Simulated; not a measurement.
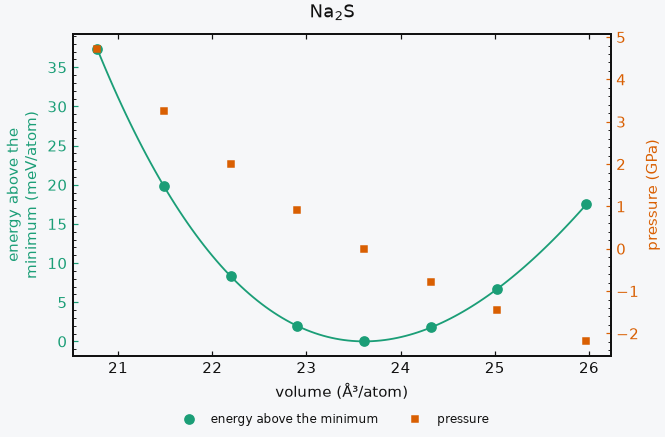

Plotted: energy above the minimum and pressure against volume for Na₂S, space group Fm-3m (No. 225).

The given structure:
```xyz
3
Lattice="0.0000 3.2840 3.2840 3.2840 0.0000 3.2840 3.2840 3.2840 0.0000" Properties=species:S:1:pos:R:3 pbc="T T T"
Na    1.6420    1.6420    1.6420
Na    4.9260    4.9260    4.9260
S     0.0000    0.0000    0.0000
```

Calculation: third-order Birch-Murnaghan fit to density functional energies at scaled volumes of the given relaxed cell, shape and atoms relaxed at each volume (as far as symmetry leaves them free); energies count from the fitted minimum; plane waves with PAW datasets, Γ-centred k mesh. Level: PBE, no spin polarisation.

| setting | value |
| --- | --- |
| wave cutoff | 420 eV |
| k mesh | 8×8×8 |
| occupations | Gaussian |
| smearing width | 0.02 eV |

Question: Give the fitted equation-of-state parameters.

Answer: A third-order Birch–Murnaghan fit gives V0 = 23.61 Å³/atom, B0 = 28.1 GPa and B′ = 4.3.

Question: What does the pressure do across the range?

Answer: It falls from 4.73 GPa at volume 20.778 Å³/atom to −2.19 GPa at 25.972 Å³/atom, and changes sign near 23.61 Å³/atom.

The computed values:

| volume (Å³/atom) | energy above the minimum (meV/atom) | pressure (GPa) |
| --- | --- | --- |
| 20.778 | 37.4 | 4.73 |
| 21.486 | 19.8 | 3.25 |
| 22.195 | 8.3 | 1.99 |
| 22.903 | 2.0 | 0.92 |
| 23.611 | 0.0 | 0.00 |
| 24.320 | 1.8 | −0.78 |
| 25.028 | 6.7 | −1.45 |
| 25.972 | 17.5 | −2.19 |

Wall time of the runs with 3 atoms in the input, where recorded: PBE single point (7 runs), 1.9 to 3 s each; PBE cell relaxation, 9.4 s. They ran on one thread of Arm Neoverse V1. Launch command: `dft run input.yaml --threads 1 --pin off --max-ram 2560MiB --backend cpu --events-out ev --progress --plain --runs-dir out`. Each time covers all that its run computed. The hosts were shared, so the times are rough. The program was a development build.
